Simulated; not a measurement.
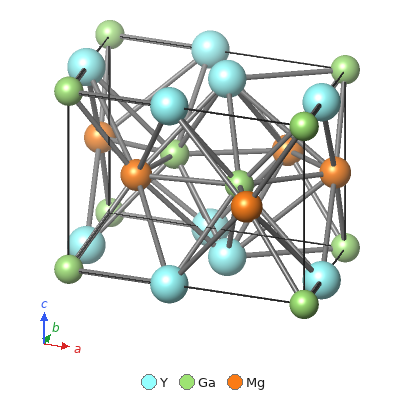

The crystal in a ball-and-stick representation, seen from a general direction. The frame is the conventional unit cell; atoms at its boundary are shown with their periodic copies.

Lattice parameters: a = 7.23 Å, b = 7.23 Å, c = 4.40 Å, α = 90.00°, β = 90.00°, γ = 120.00°.

The bonds drawn are Ga–Mg up to 3.12 Å, Ga–Y up to 3.45 Å, Mg–Mg up to 3.19 Å, Mg–Y up to 3.52 Å (cut-off distances).

> Which formula follows from counting the atoms?

YMgGa. The cell holds 3 Y, 3 Mg, 3 Ga, counting shared atoms by their share.

> Which space group does it belong to?

P-62m (No. 189), with Y on 3f, Ga on 2d, Ga on 1a and Mg on 3g.

Where the cell comes from: a measured structure from the Crystallography Open Database, scaled to 98.5 % of the listed volume. No relaxation was applied. The program was used for an electronic-structure calculation on it.

The run behind this (9 atoms in its input) took 1.9 min on one thread (processor not recorded). The program was a development build.
